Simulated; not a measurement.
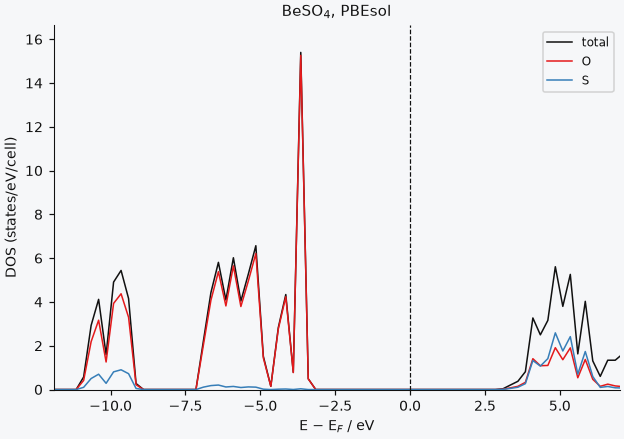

Describe the figure.

Density of states of BeSO₄, space group I-4 (No. 82), 6 atoms in the cell, a database entry, rescaled. Level of theory: DFT with PBEsol, PAW plane waves, no spin polarisation, 7×7×7 k mesh, 420 eV cutoff, Fermi-Dirac smearing of 0.1 eV. Energies are counted from the Fermi level. The partial curves are projected on Löwdin-orthogonalised atomic shells.

There is a gap; over the k points computed it is 6.46 eV. By projected weight, the top eV of the valence band is O almost alone; the bottom eV of the conduction band is O (45 %) and S (35 %). The upper group of valence states starts about 3.4 eV under the valence-band top (which lies at −3.5 eV on this axis), with a gap beneath it; it holds about 16 electrons a cell. The tallest peak in the window is at −3.7 eV; by projected weight it is O almost alone.

The atoms aren't at rest in this cell (largest force 2.4 eV/Å), so the relaxed material can differ.

The run behind this (6 atoms in its input) took 62 s of wall time on one thread (processor not recorded). The program was a development build.
